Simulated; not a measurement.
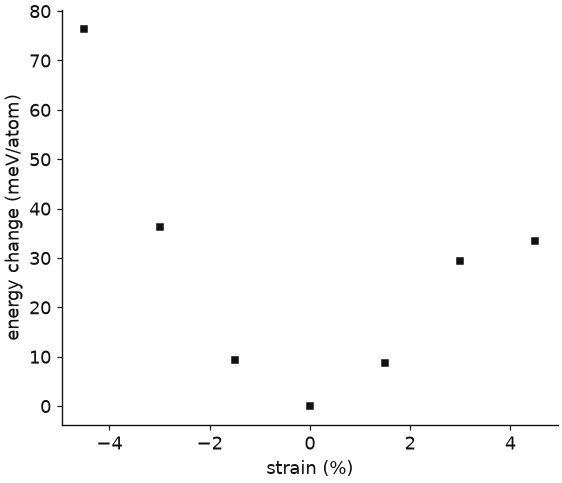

The plot gives the computed energy change against strain for TaRu, space group P4/mmm (No. 123).

The given structure:
```
CELL_PARAMETERS angstrom
3.02346 0.00000 0.00000
0.00000 3.02346 0.00000
0.00000 0.00000 3.38723
ATOMIC_POSITIONS crystal
Ta 0.50000 0.50000 0.50000
Ru 0.00000 0.00000 0.00000
```

Computed with an electronic-structure code: energy, stress and cell of a relaxed crystal along a series of strains, atoms and what the cell freedom names relaxed within the symmetry; plane waves with PAW datasets, Γ-centred k mesh; energies extrapolated to zero smearing. Level: PBEsol, no spin polarisation.

```
       setting                      value
   wave cutoff                     420 eV
        k mesh                   14×14×12
   occupations                   Gaussian
smearing width                     0.1 eV
   strain kind    biaxial in the ab plane
  cell freedom  length and tilt of c free
```

> Is the given structure stable along this path?

Yes: the energy rises on both sides of the starting structure, which is therefore a minimum along this path.

> Is there a gap?

No, the levels on the k mesh show a metal at every point.

Keep in mind: stress is not monotonic along the series.

Wall time of the runs with 2 atoms in the input: PBEsol single point, 4.3 s; PBEsol cell relaxation (6 runs), 19 to 37 s each. They ran on one thread (processor not recorded). The times give a sense of scale, and aren't a controlled comparison. The program was a development build.
